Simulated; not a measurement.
```cif
data_structure
_symmetry_space_group_name_H-M 'P 1'
_symmetry_Int_Tables_number 1
_cell_length_a 2.9861
_cell_length_b 2.9861
_cell_length_c 2.9861
_cell_angle_alpha 90.000
_cell_angle_beta 90.000
_cell_angle_gamma 90.000
_cell_volume 26.63
loop_
_atom_site_label
_atom_site_type_symbol
_atom_site_fract_x
_atom_site_fract_y
_atom_site_fract_z
_atom_site_occupancy
Ti1 Ti 0.00000 0.00000 0.00000 1
Co1 Co 0.50000 0.50000 0.50000 1
```

Space group Pm-3m; a cell that goes back to a database of computed crystals (as listed there, or changed since), not necessarily the ambient phase; computed pressure about −3 GPa in this cell; computed without spin polarisation.

Method: DFT, PBE, PAW with the program's default frozen-core files, scalar-relativistic.

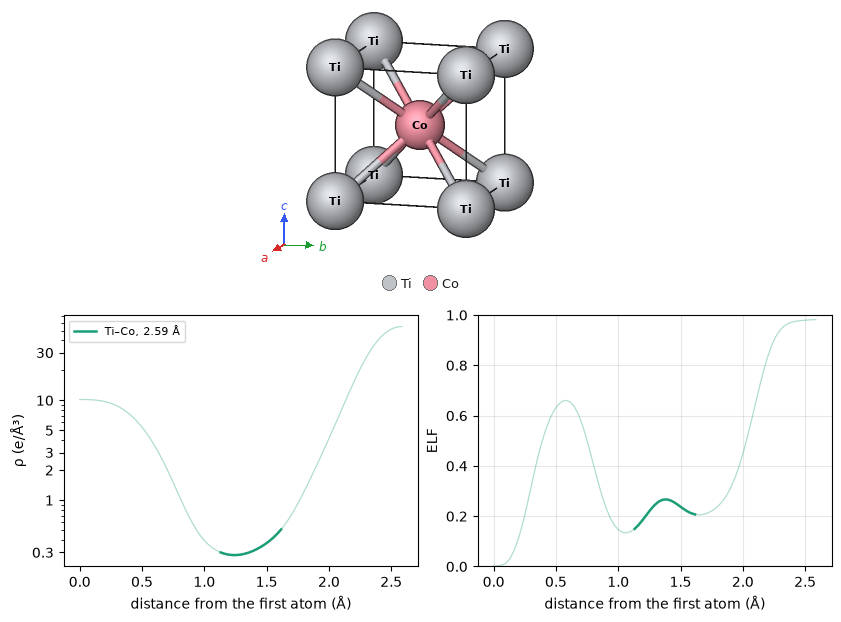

TiCo. Valence charge density (pseudo) and electron localisation function along straight lines between neighbouring atoms. Thin, pale parts lie inside the atomic spheres. The structure is drawn too.

In a PAW calculation such maps are meaningful between the atoms, not at the nuclei.

**What can be read from the curves?**

Ti–Co (2.59 Å): ρ at the midpoint is about 0.29 e/Å³; the ELF is about 0.25 at the midpoint; no shared electron pair shows on this line.

Cost: the run behind this (2 atoms in its input) took 3.5 s on one thread of Arm Neoverse V1, with a peak memory of 0.33 GiB. Command: `dft run input.yaml --threads 1 --pin off --max-ram 3072MiB --backend cpu --events-out ev --progress --plain --runs-dir out`. The host was shared, so the time is rough. The program was a development build.
